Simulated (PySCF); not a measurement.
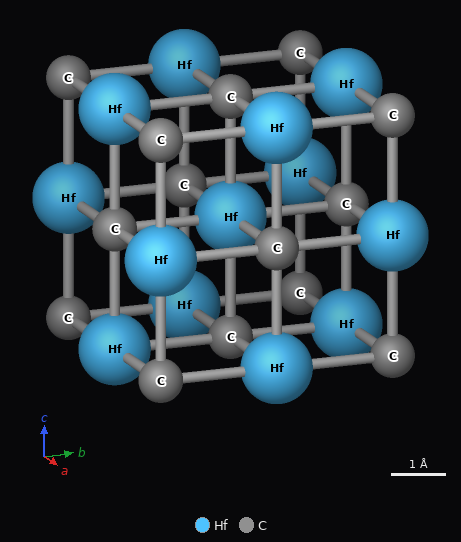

Figure 1. The structure (ball-and-stick view of the cell 4 times as large as that of the calculation, set on its symmetry axes, seen slightly off an axis). An atom can appear more than once, as a periodic image. Near neighbours in the periodic cell (some may lie outside the picture): Hf has 6 C at 2.33 Å; C has 6 Hf at 2.33 Å.

HfC: density-of-states run

- system: HfC (Fm-3m, 2 atoms in the cell)
- method: Kohn-Sham DFT of a periodic cell in Gaussian orbitals, PBE, DZVP-MOLOPT-GGA/GTH-GGA (UZH), no spin polarisation (PySCF 2.14.0)

The structure derives from an entry of the Crystallography Open Database. It belongs to a series of runs on one base structure; here: potentials = DZVP-MOLOPT-GGA/GTH-GGA (UZH).

## Input file
```python
import json
import numpy as np
from pyscf.pbc import gto, scf, dft, df
from pyscf.pbc.tools import pyscf_ase
import spglib
from ase import Atoms
from ase.io import read

conv = read('HfC.cif')
a, x, z = spglib.find_primitive((conv.cell[:], conv.get_scaled_positions(), conv.numbers), symprec=1e-4)
atoms = Atoms(z, cell=a, scaled_positions=x, pbc=True)
cell = pyscf_ase.cell_from_ase(atoms)
cell.basis = {'C': 'DZVP-MOLOPT-GGA-GTH-q4', 'Hf': 'DZVP-MOLOPT-GGA-GTH-q12'}
cell.pseudo = {'C': 'GTH-GGA-q4', 'Hf': 'GTH-GGA-q12'}
cell.ke_cutoff = 167  # hartree
cell.exp_to_discard = 0.02
cell.precision = 1e-08
cell.max_memory = 5880  # MB
cell.verbose = 4
cell.build()

res = {}
kpts = cell.make_kpts([2, 2, 2])
mf = dft.KRKS(cell, kpts, xc='pbe')
mf = mf.multigrid_numint()
mf = mf.smearing(sigma=0.00183747, method='fermi')  # hartree
mf.conv_tol = 1e-07
mf.max_cycle = 60

atoms.calc = pyscf_ase.PySCF(method=mf)
print('ASE energy = %.8f eV' % atoms.get_potential_energy())
mf = atoms.calc.method_scan
res.update(converged=bool(mf.converged), e_tot=mf.e_tot, nelec=cell.nelectron, nao=cell.nao, mesh=list(map(int, cell.mesh)), a=cell.lattice_vectors().tolist(), coords=cell.atom_coords().tolist(),
           mo_energy=[np.real(x).tolist() for x in mf.mo_energy], mo_occ=[np.real(x).tolist() for x in mf.mo_occ])
res.update(e_free=mf.e_free, e_zero=mf.e_zero)
res.update(kpts=cell.get_scaled_kpts(kpts).tolist())
res['parts'] = {k: float(np.real(v)) for k, v in mf.scf_summary.items() if np.isscalar(v)}
json.dump(res, open('results.json', 'w'))
if not mf.converged:
    raise SystemExit('SCF not converged')

print('levels (eV)')
for i, kp in enumerate(res['kpts'][:40]):
    print('k %7.4f %7.4f %7.4f  ' % tuple(kp), ' '.join('%.3f' % (x * 27.211386) for x in res['mo_energy'][i][:13]))

# Mulliken populations
dm, s = np.asarray(mf.make_rdm1()), np.asarray(mf.get_ovlp())
sites = cell.aoslice_by_atom()[:, 2:]
tot = np.einsum('kij,kji->i', dm, s).real / len(kpts)
res['mulliken'] = [cell.atom_charge(i) - tot[a0:a1].sum() for i, (a0, a1) in enumerate(sites)]
print('Mulliken charges', np.round(res['mulliken'], 5))

# density of states, Gaussians of 0.15 eV
e = np.asarray(mf.mo_energy).real.reshape(1, -1) * 27.211386
ef = mf.get_fermi()
ef = np.max(ef) * 27.211386
x = np.arange(-15, 10.01, 0.1) + round(ef, 1)
dos = np.exp(-((x[:, None, None] - e) / 0.15) ** 2 / 2).sum(-1).T / (0.15 * np.sqrt(2 * np.pi) * len(kpts)) * 2
res.update(dos_e=x.tolist(), dos=dos.tolist())
for a, b in zip(x[::5], dos.T[::5]):
    print('%8.2f' % a, ' '.join('%9.4f' % y for y in b))
res['done'] = True
json.dump(res, open('results.json', 'w'))
```

## File HfC.cif
```
data_HfC
_cell_length_a 4.65000000
_cell_length_b 4.65000000
_cell_length_c 4.65000000
_cell_angle_alpha 90.00000000
_cell_angle_beta 90.00000000
_cell_angle_gamma 90.00000000
_space_group_name_H-M_alt 'Fm-3m'
_space_group_name_Hall '-F 4 2 3'
_space_group_IT_number 225
loop_
_space_group_symop_operation_xyz
'x,y,z'
'-x,-y,-z'
'-y,x,z'
'y,-x,-z'
'-x,-y,z'
'x,y,-z'
'y,-x,z'
'-y,x,-z'
'x,-y,-z'
'-x,y,z'
'-y,-x,-z'
'y,x,z'
'-x,y,-z'
'x,-y,z'
'y,x,-z'
'-y,-x,z'
'z,x,y'
'-z,-x,-y'
'z,-y,x'
'-z,y,-x'
'z,-x,-y'
'-z,x,y'
'z,y,-x'
'-z,-y,x'
'-z,x,-y'
'z,-x,y'
'-z,-y,-x'
'z,y,x'
'-z,-x,y'
'z,x,-y'
'-z,y,x'
'z,-y,-x'
'y,z,x'
'-y,-z,-x'
'x,z,-y'
'-x,-z,y'
'-y,z,-x'
'y,-z,x'
'-x,z,y'
'x,-z,-y'
'-y,-z,x'
'y,z,-x'
'-x,-z,-y'
'x,z,y'
'y,-z,-x'
'-y,z,x'
'x,-z,y'
'-x,z,-y'
'x,y+1/2,z+1/2'
'-x,-y+1/2,-z+1/2'
'-y,x+1/2,z+1/2'
'y,-x+1/2,-z+1/2'
'-x,-y+1/2,z+1/2'
'x,y+1/2,-z+1/2'
'y,-x+1/2,z+1/2'
'-y,x+1/2,-z+1/2'
'x,-y+1/2,-z+1/2'
'-x,y+1/2,z+1/2'
'-y,-x+1/2,-z+1/2'
'y,x+1/2,z+1/2'
'-x,y+1/2,-z+1/2'
'x,-y+1/2,z+1/2'
'y,x+1/2,-z+1/2'
'-y,-x+1/2,z+1/2'
'z,x+1/2,y+1/2'
'-z,-x+1/2,-y+1/2'
'z,-y+1/2,x+1/2'
'-z,y+1/2,-x+1/2'
'z,-x+1/2,-y+1/2'
'-z,x+1/2,y+1/2'
'z,y+1/2,-x+1/2'
'-z,-y+1/2,x+1/2'
'-z,x+1/2,-y+1/2'
'z,-x+1/2,y+1/2'
'-z,-y+1/2,-x+1/2'
'z,y+1/2,x+1/2'
'-z,-x+1/2,y+1/2'
'z,x+1/2,-y+1/2'
'-z,y+1/2,x+1/2'
'z,-y+1/2,-x+1/2'
'y,z+1/2,x+1/2'
'-y,-z+1/2,-x+1/2'
'x,z+1/2,-y+1/2'
'-x,-z+1/2,y+1/2'
'-y,z+1/2,-x+1/2'
'y,-z+1/2,x+1/2'
'-x,z+1/2,y+1/2'
'x,-z+1/2,-y+1/2'
'-y,-z+1/2,x+1/2'
'y,z+1/2,-x+1/2'
'-x,-z+1/2,-y+1/2'
'x,z+1/2,y+1/2'
'y,-z+1/2,-x+1/2'
'-y,z+1/2,x+1/2'
'x,-z+1/2,y+1/2'
'-x,z+1/2,-y+1/2'
'x+1/2,y,z+1/2'
'-x+1/2,-y,-z+1/2'
'-y+1/2,x,z+1/2'
'y+1/2,-x,-z+1/2'
'-x+1/2,-y,z+1/2'
'x+1/2,y,-z+1/2'
'y+1/2,-x,z+1/2'
'-y+1/2,x,-z+1/2'
'x+1/2,-y,-z+1/2'
'-x+1/2,y,z+1/2'
'-y+1/2,-x,-z+1/2'
'y+1/2,x,z+1/2'
'-x+1/2,y,-z+1/2'
'x+1/2,-y,z+1/2'
'y+1/2,x,-z+1/2'
'-y+1/2,-x,z+1/2'
'z+1/2,x,y+1/2'
'-z+1/2,-x,-y+1/2'
'z+1/2,-y,x+1/2'
'-z+1/2,y,-x+1/2'
'z+1/2,-x,-y+1/2'
'-z+1/2,x,y+1/2'
'z+1/2,y,-x+1/2'
'-z+1/2,-y,x+1/2'
'-z+1/2,x,-y+1/2'
'z+1/2,-x,y+1/2'
'-z+1/2,-y,-x+1/2'
'z+1/2,y,x+1/2'
'-z+1/2,-x,y+1/2'
'z+1/2,x,-y+1/2'
'-z+1/2,y,x+1/2'
'z+1/2,-y,-x+1/2'
'y+1/2,z,x+1/2'
'-y+1/2,-z,-x+1/2'
'x+1/2,z,-y+1/2'
'-x+1/2,-z,y+1/2'
'-y+1/2,z,-x+1/2'
'y+1/2,-z,x+1/2'
'-x+1/2,z,y+1/2'
'x+1/2,-z,-y+1/2'
'-y+1/2,-z,x+1/2'
'y+1/2,z,-x+1/2'
'-x+1/2,-z,-y+1/2'
'x+1/2,z,y+1/2'
'y+1/2,-z,-x+1/2'
'-y+1/2,z,x+1/2'
'x+1/2,-z,y+1/2'
'-x+1/2,z,-y+1/2'
'x+1/2,y+1/2,z'
'-x+1/2,-y+1/2,-z'
'-y+1/2,x+1/2,z'
'y+1/2,-x+1/2,-z'
'-x+1/2,-y+1/2,z'
'x+1/2,y+1/2,-z'
'y+1/2,-x+1/2,z'
'-y+1/2,x+1/2,-z'
'x+1/2,-y+1/2,-z'
'-x+1/2,y+1/2,z'
'-y+1/2,-x+1/2,-z'
'y+1/2,x+1/2,z'
'-x+1/2,y+1/2,-z'
'x+1/2,-y+1/2,z'
'y+1/2,x+1/2,-z'
'-y+1/2,-x+1/2,z'
'z+1/2,x+1/2,y'
'-z+1/2,-x+1/2,-y'
'z+1/2,-y+1/2,x'
'-z+1/2,y+1/2,-x'
'z+1/2,-x+1/2,-y'
'-z+1/2,x+1/2,y'
'z+1/2,y+1/2,-x'
'-z+1/2,-y+1/2,x'
'-z+1/2,x+1/2,-y'
'z+1/2,-x+1/2,y'
'-z+1/2,-y+1/2,-x'
'z+1/2,y+1/2,x'
'-z+1/2,-x+1/2,y'
'z+1/2,x+1/2,-y'
'-z+1/2,y+1/2,x'
'z+1/2,-y+1/2,-x'
'y+1/2,z+1/2,x'
'-y+1/2,-z+1/2,-x'
'x+1/2,z+1/2,-y'
'-x+1/2,-z+1/2,y'
'-y+1/2,z+1/2,-x'
'y+1/2,-z+1/2,x'
'-x+1/2,z+1/2,y'
'x+1/2,-z+1/2,-y'
'-y+1/2,-z+1/2,x'
'y+1/2,z+1/2,-x'
'-x+1/2,-z+1/2,-y'
'x+1/2,z+1/2,y'
'y+1/2,-z+1/2,-x'
'-y+1/2,z+1/2,x'
'x+1/2,-z+1/2,y'
'-x+1/2,z+1/2,-y'
loop_
_atom_site_label
_atom_site_type_symbol
_atom_site_symmetry_multiplicity
_atom_site_Wyckoff_symbol
_atom_site_fract_x
_atom_site_fract_y
_atom_site_fract_z
_atom_site_occupancy
Hf1 Hf 4 b 0.5000000000 0.0000000000 0.0000000000 1
C1 C 4 a 0.0000000000 0.0000000000 0.0000000000 1
```

Hardware: 4 threads of AMD EPYC (Zen 5), 32 GiB of memory available, shared host.

Command:
```bash
OMP_NUM_THREADS=4 python -u run.py > log
```

## Output
```
Discarded 0 diffused primitive functions, 0 contracted functions

PySCF version 2.14.0

[INPUT] verbose = 4
[INPUT] num. atoms = 2
[INPUT] num. electrons = 16
[INPUT] charge = 0
[INPUT] spin (= nelec alpha-beta = 2S) = 0
[INPUT] symmetry False subgroup None
[INPUT] Mole.unit = angstrom
[INPUT] Symbol           X                Y                Z      unit          X                Y                Z       unit  Magmom
[INPUT]  1 Hf     2.325000000000   2.325000000000   2.325000000000 AA    4.393613239614   4.393613239614   4.393613239614 Bohr   0.0
[INPUT]  2 C      0.000000000000   0.000000000000   0.000000000000 AA    0.000000000000   0.000000000000   0.000000000000 Bohr   0.0

nuclear repulsion = -47.693791140185
number of shells = 7
number of NR pGTOs = 125
number of NR cGTOs = 39
basis = {'C': 'DZVP-MOLOPT-GGA-GTH-q4', 'Hf': 'DZVP-MOLOPT-GGA-GTH-q12'}
ecp = {}
lattice vectors  a1 [0.000000000, 4.393613240, 4.393613240]
                 a2 [4.393613240, 0.000000000, 4.393613240]
                 a3 [4.393613240, 4.393613240, 0.000000000]
dimension = 3
low_dim_ft_type = None
Cell volume = 169.627
exp_to_discard = 0.02
rcut = 32.455797161728015 (nimgs = [7 7 7])
precision = 1e-08
pseudo = {'C': 'GTH-GGA-q4', 'Hf': 'GTH-GGA-q12'}
ke_cutoff = 167
    = [39 39 39] mesh (59319 PWs)
Create scanner for <class 'pyscf.pbc.scf.smearing.SmearingKRKS'>
Set new lattice vectors
[[0.    2.325 2.325]
 [2.325 0.    2.325]
 [2.325 2.325 0.   ]]
New geometry
   1 Hf     2.325000000000   2.325000000000   2.325000000000 AA    4.393613239614   4.393613239614   4.393613239614 Bohr
   2 C      0.000000000000   0.000000000000   0.000000000000 AA    0.000000000000   0.000000000000   0.000000000000 Bohr
Discarded 0 diffused primitive functions, 0 contracted functions

******** <class 'pyscf.scf.hf.SmearingKRKS_Scanner'> ********
method = SmearingKRKS_Scanner
initial guess = minao
damping factor = 0
level_shift factor = 0
DIIS = <class 'pyscf.scf.diis.CDIIS'>
diis_start_cycle = 1
diis_space = 8
diis_damp = 0
SCF conv_tol = 1e-07
SCF conv_tol_grad = None
SCF max_cycles = 60
direct_scf = True
direct_scf_tol = 1e-13

******** PBC SCF flags ********
N kpts = 8
Exchange divergence treatment (exxdiv) = ewald
    madelung (= occupied orbital energy shift) = 0.2608822069712282
    Total energy shift due to Ewald probe charge = -1/2 * Nelec*madelung = -2.08705765577
Smearing method = fermi
DF object = <pyscf.pbc.df.fft.FFTDF object>
XC functionals = pbe
small_rho_cutoff = 0
Uniform grid, mesh = [39 39 39]
Set gradient conv threshold to 0.000316228
nelec by numeric integration = 15.999999999998908
init E= -52.8737587165116
    sigma = 0.00183747  Optimized mu = 0.588288200181  entropy = 0.000824416768743
nelec by numeric integration = 16.00000000000014
    Total E(T) = -54.9999131213966  Free energy = -54.9999146362377  E0 = -54.9999138788171
cycle= 1 E= -54.9999131213966  delta_E= -2.13  |g|= 0.574  |ddm|= 16.9
    sigma = 0.00183747  Optimized mu = 0.594346441768  entropy = 0.0282813110087
nelec by numeric integration = 16.000000000000178
    Total E(T) = -55.0031042496663  Free energy = -55.0031562157268  E0 = -55.0031302326965
cycle= 2 E= -55.0031042496663  delta_E= -0.00319  |g|= 0.497  |ddm|= 3.18
    sigma = 0.00183747  Optimized mu = 0.578525068523  entropy = 0.00057195953125
nelec by numeric integration = 16.000000000000284
    Total E(T) = -55.0118680134667  Free energy = -55.0118690644251  E0 = -55.0118685389459
cycle= 3 E= -55.0118680134667  delta_E= -0.00876  |g|= 0.21  |ddm|= 1.29
    sigma = 0.00183747  Optimized mu = 0.58968833021  entropy = 0.000344731706304
nelec by numeric integration = 16.00000000000009
    Total E(T) = -55.0139824790245  Free energy = -55.0139831124587  E0 = -55.0139827957416
cycle= 4 E= -55.0139824790245  delta_E= -0.00211  |g|= 0.0056  |ddm|= 0.288
    sigma = 0.00183747  Optimized mu = 0.589808021918  entropy = 0.000340948498388
nelec by numeric integration = 16.000000000000203
    Total E(T) = -55.0139839048468  Free energy = -55.0139845313294  E0 = -55.0139842180881
cycle= 5 E= -55.0139839048468  delta_E= -1.43e-06  |g|= 0.00012  |ddm|= 0.0185
    sigma = 0.00183747  Optimized mu = 0.589803389743  entropy = 0.000341021681006
nelec by numeric integration = 16.000000000000256
    Total E(T) = -55.0139839052894  Free energy = -55.0139845319065  E0 = -55.013984218598
cycle= 6 E= -55.0139839052894  delta_E= -4.43e-10  |g|= 1.12e-06  |ddm|= 0.000212
    sigma = 0.00183747  Optimized mu = 0.589803225363  entropy = 0.000341024102825
nelec by numeric integration = 16.000000000000234
    Total E(T) = -55.013983905285  Free energy = -55.0139845319065  E0 = -55.0139842185957
Extra cycle  E= -55.013983905285  delta_E= 4.48e-12  |g|= 1.74e-06  |ddm|= 4.53e-06
converged SCF energy = -55.013983905285
ASE energy = -1497.00675254 eV
levels (eV)
k  0.0000  0.0000  0.0000   -44.986 -14.263 -14.263 -14.263 3.322 16.594 16.594 16.594 16.864 16.864 16.864 18.869 18.869
k  0.0000  0.0000  0.5000   -44.943 -14.920 -14.331 -14.331 7.039 9.417 12.580 12.580 20.800 20.800 21.398 22.573 27.091
k -0.0000  0.5000  0.0000   -44.943 -14.920 -14.331 -14.331 7.039 9.417 12.580 12.580 20.800 20.800 21.398 22.573 27.091
k  0.0000  0.5000  0.5000   -44.930 -14.841 -14.489 -14.489 5.214 12.921 13.682 15.470 15.470 20.805 22.202 22.202 24.272
k  0.5000 -0.0000 -0.0000   -44.943 -14.920 -14.331 -14.331 7.039 9.417 12.580 12.580 20.800 20.800 21.398 22.573 27.091
k  0.5000  0.0000  0.5000   -44.930 -14.841 -14.489 -14.489 5.214 12.921 13.682 15.470 15.470 20.805 22.202 22.202 24.272
k  0.5000  0.5000  0.0000   -44.930 -14.841 -14.489 -14.489 5.214 12.921 13.682 15.470 15.470 20.805 22.202 22.202 24.272
k  0.5000  0.5000  0.5000   -44.943 -14.920 -14.331 -14.331 7.039 9.417 12.580 12.580 20.800 20.800 21.398 22.573 27.091
Mulliken charges [ 0.4925 -0.4925]
    0.50    0.0000
    1.00    0.0000
    1.50    0.0000
    2.00    0.0000
    2.50    0.0000
    3.00    0.0667
    3.50    0.3280
    4.00    0.0000
    4.50    0.0000
    5.00    0.7199
    5.50    0.3246
    6.00    0.0000
    6.50    0.0042
    7.00    2.5726
    7.50    0.0235
    8.00    0.0000
    8.50    0.0000
    9.00    0.0556
    9.50    2.2838
   10.00    0.0014
   10.50    0.0000
   11.00    0.0000
   11.50    0.0000
   12.00    0.0030
   12.50    4.6512
   13.00    1.8440
   13.50    0.9573
   14.00    0.2106
   14.50    0.0000
   15.00    0.0295
   15.50    3.9102
   16.00    0.0085
   16.50    1.7417
   17.00    1.3739
   17.50    0.0002
   18.00    0.0000
   18.50    0.0641
   19.00    0.9101
   19.50    0.0002
   20.00    0.0000
   20.50    0.9724
   21.00    3.1215
   21.50    2.1143
   22.00    1.6185
   22.50    2.9166
   23.00    0.4919
   23.50    0.0339
   24.00    0.3835
   24.50    0.6388
   25.00    1.9946
   25.50    0.0075
```

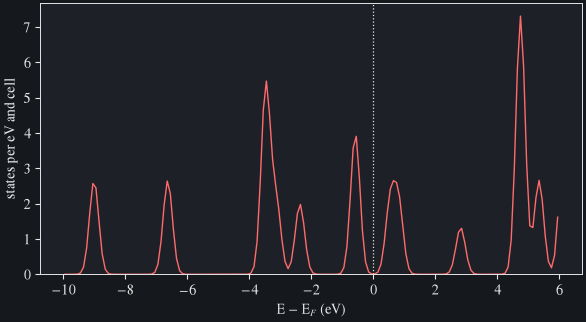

Figure 2. Density of states from the levels on the mesh of the run, whose fine structure reflects that mesh, with energies from the Fermi level of the run. At the top of the window the curve may fall because the computed bands end.

## Results in brief

- outcome: converged
- space group (tolerance 0.01 Å): Fm-3m (225)
- electrons treated: 16
- free energy: −1497.0068 eV
- total energy: −1497.0068 eV
- Fermi energy: 16.049 eV
- gap on the k-point mesh: none (metallic)
- wall time: 4.1 min (CPU time 16 min)
- peak memory: 0.66 GiB

Points of doubt noted for this run: coarse mesh. Spin–orbit coupling is left out, which matters for Hf. The k-point mesh is coarse for a cell of this size, so the results may not be converged.
